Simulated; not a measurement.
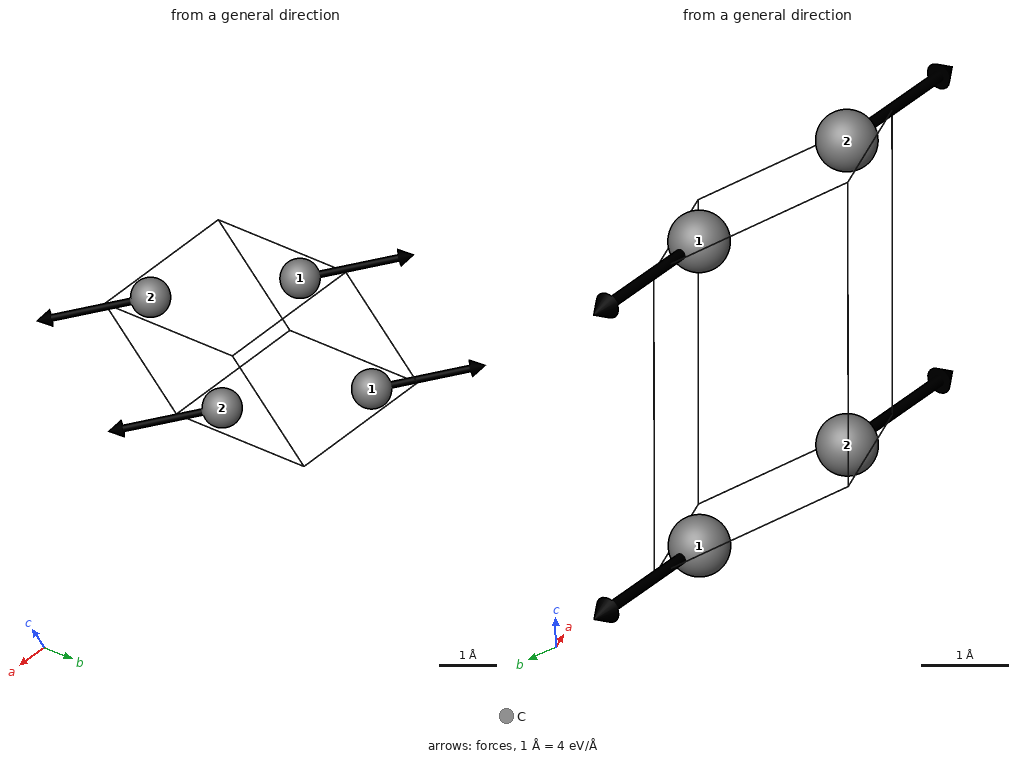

View from two general directions, drawn as a spheres-only model. One cell (the run's own, in a reduced setting) is framed, with atoms on its boundary repeated. The arrows are the computed forces on the atoms.

System: C. Method: DFT PBE, scalar-relativistic, plane waves, PAW; wavefunction cutoff 420 eV, k-points about 0.18 Å⁻¹ apart, Gaussian smearing of 0.05 eV, no spin polarisation.

> Has this structure been optimised to equilibrium?

No. The atoms still feel forces of up to about 7 eV/Å, far above a usual threshold of 0.01 to 0.03 eV/Å.

> Which atom has the biggest force on it?

C1 and C2, about 7 eV/Å.

It derives from a structure listed in the Materials Project. The cell was then strained or its atoms displaced on purpose. It went into a calculation with the program.

Run time: the PBE single point behind this (2 atoms in its input) needed 22 s of wall time on one thread (processor not recorded). The program was a development build.
